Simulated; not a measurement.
System: Rh, space group Fm-3m (No. 225).

Structure:
```xyz
8
Lattice="0.0000 -3.8031 -3.8031 -3.8031 -3.8031 0.0000 -3.8031 0.0000 -3.8031" Properties=species:S:1:pos:R:3 pbc="T T T"
Rh   -3.8031   -3.8031   -3.8031
Rh   -1.9016   -1.9016   -3.8031
Rh   -1.9016   -3.8031   -1.9016
Rh    0.0000   -1.9016   -1.9016
Rh   -3.8031   -1.9016   -1.9016
Rh   -1.9016    0.0000   -1.9016
Rh   -1.9016   -1.9016    0.0000
Rh    0.0000    0.0000    0.0000
```

Calculation: one atom of a crystal moved along a line, all else fixed, by plane-wave density functional theory with PAW datasets, free energies less that of the undisturbed cell, pressure positive in compression; scalar-relativistic. Level: PBE, no spin polarisation.

- wave cutoff: 420 eV
- k mesh: 12×12×12
- occupations: Gaussian
- smearing width: 0.15 eV
- k shift: (0, 0, 0) (mesh steps)
- start: as given
- moved atom: 1
- direction: (0.7071, 0.7071, 0) (Cartesian unit vector)

The points at displacement −0.4, 0.2 and 0.6 follow from computed ones by symmetry.

Predict the energy change, force along the direction (sum over moved atoms) and pressure against displacement. The displacement takes the values −0.6, −0.4, −0.2, 0.0, 0.1, 0.2, 0.3, 0.4, 0.5, 0.6 Å.

The energy rises on both sides of the starting structure, which is therefore the lowest of these points. The energy change is 2.91 eV/cell at displacement −0.6 Å and 2.91 eV/cell at 0.6 Å; the lowest computed point is at displacement 0.0 Å (0.00 eV/cell). The force along the direction (sum over moved atoms) falls from 12.1 eV/Å at displacement −0.6 Å to −12.1 eV/Å at 0.6 Å, and changes sign near 0.0 Å. The pressure goes from 20.7 GPa at displacement −0.6 Å to 20.7 GPa at 0.6 Å, not monotonically, with a low of 5.8 GPa at 0.0 Å. The harmonic force constant k (E = k x²/2 near the start) is 12.3 eV/Å².

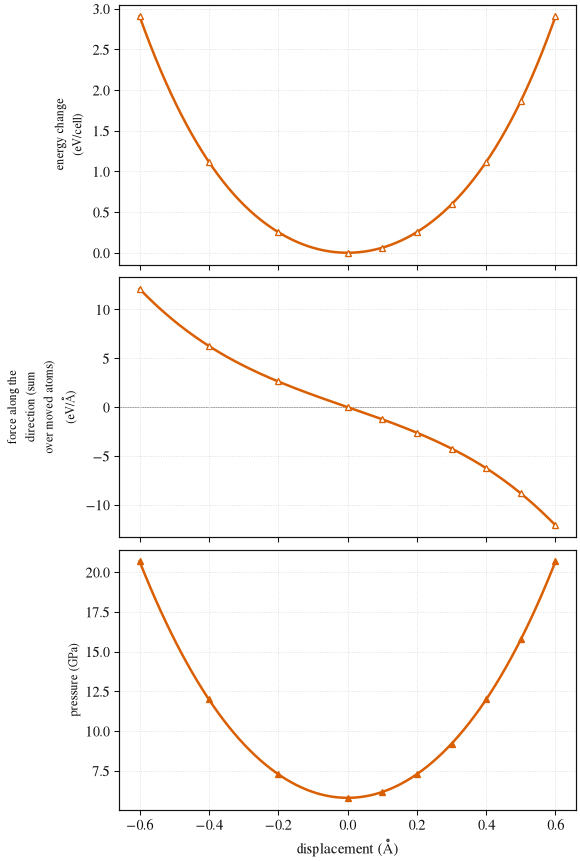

Caveats: reference crystal is not relaxed.

Time and hardware: 7 of the runs behind this (PBE single point; inputs of 8 atoms) took 26 s to 1.9 min of wall time each (median 69 s), on 2 threads of Arm Neoverse V2 or Intel Xeon Platinum 8259CL (Skylake/Cascade Lake). Launch command: `dft run input.yaml --threads 2 --pin off --max-ram 5120MiB --backend cpu --events-out ev --progress --plain --runs-dir out`. The hosts were shared, and the program was a development build.
